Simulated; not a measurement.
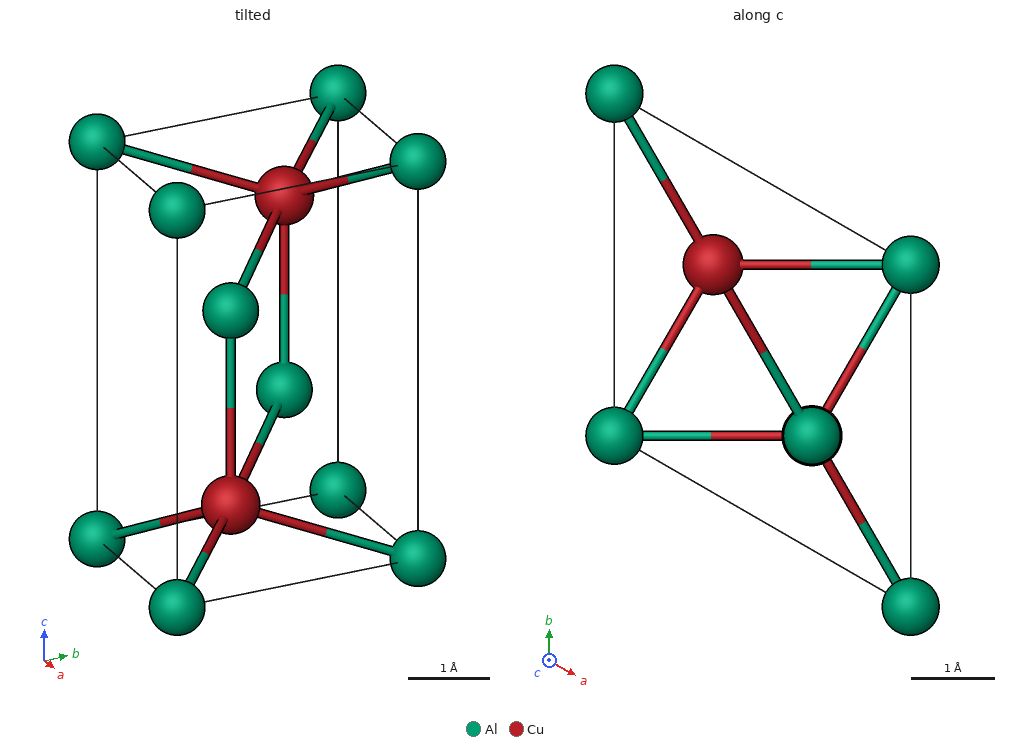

Crystal structure, ball-and-stick style, seen slightly off an axis and along the c axis. The wireframe shows the conventional unit cell.

Al3Cu2, space group P-3m1 (No. 164), a = 4.143 Å, b = 4.143 Å, c = 5.040 Å, α = 90.00°, β = 90.00°, γ = 120.00°. The initial geometry was a structure listed in the Materials Project. Earlier steps of the study may have refined or changed the cell and positions. A calculation with the program used it as input.

This one geometry was computed with an electronic-structure code (DFT, plane waves, PAW) at three levels of theory: PBE, r2SCAN and LDA.

> Which level gives the highest pressure at this volume, and what does that say about its equilibrium volume?

Highest: PBE (0.0 GPa), which points to the largest equilibrium volume. Lowest, with the smallest volume: LDA (-6.7 GPa). Levels within 0.5 GPa of each other can't be told apart.

> How does the band gap change with the level of theory?

All levels give a metal.

> Collect the results in a table.

| level | cutoff (eV) | k-mesh of the run's cell | gap (eV) | pressure (GPa) |
| --- | --- | --- | --- | --- |
| PBE | 420 | 12×12×8 | metal | 0.0 |
| r2SCAN | 500 | 12×12×8 | metal | -3.3 |
| LDA | 420 | 12×12×8 | metal | -6.7 |

Gaps are taken on the k-mesh, the band path or extra points of each run.

Wall time of the runs with 5 atoms in the input: PBE single point, 71 s on one thread of Intel Xeon 6975P-C (Granite Rapids); LDA single point, 1.9 min on one thread (processor not recorded); r2SCAN single point, 2.7 min on one thread (processor not recorded). This isn't a like-for-like benchmark. Some hosts were shared, so the times are rough. The program was a development build.
